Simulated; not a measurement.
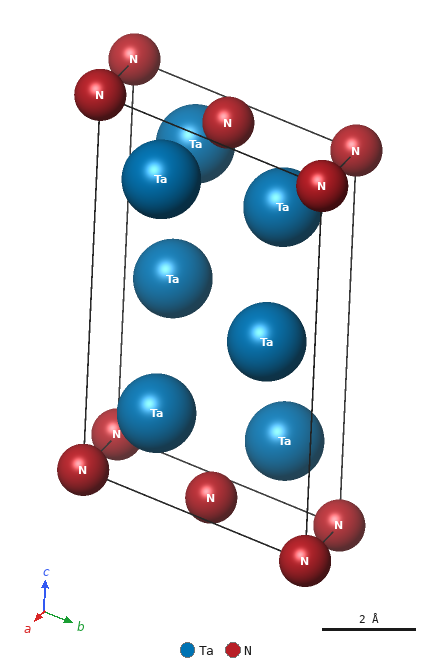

Spheres-only drawing of the structure, looking slightly off an axis. Atoms at the boundary of the unit cell (the box) are drawn once for each face, edge or corner they touch.

Ta3N, a = 3.02 Å, b = 5.23 Å, c = 8.14 Å, α = 108.75°, β = 100.70°, γ = 90.00°.

The calculation used DFT PBE, scalar-relativistic, plane waves, PAW, with 420 eV cutoff, a 12×12×12 mesh of k-points, Gaussian smearing of 0.15 eV, no spin polarisation.

> Does it come out as a metal, or with a gap?

No gap: in this calculation bands cross the Fermi level.

> How far is the cell from zero pressure?

The computed pressure is 4.4 GPa (compressed: it would expand). The stress isn't hydrostatic: its largest component is 5.5 GPa in size.

The structure comes from a structure listed in the Materials Project. The cell was then strained or its atoms displaced on purpose. It was run through an electronic-structure code as a DFT input.

At this level of theory the run's own cell isn't at rest (compressed, at 4 GPa and forces up to 5.8 eV/Å), so its distances can differ from those at equilibrium, the more so the softer the solid.

The PBE single point behind this (8 atoms in its input) took 83 s of wall time on 2 threads of AMD EPYC 9R45 (Zen 5), with a peak memory of 3.3 GiB. Launch command: `dft run input.yaml --threads 2 --pin off --max-ram 5120MiB --backend cpu --events-out ev --progress --plain --runs-dir out`. The host was shared with other jobs. The program was a development build.
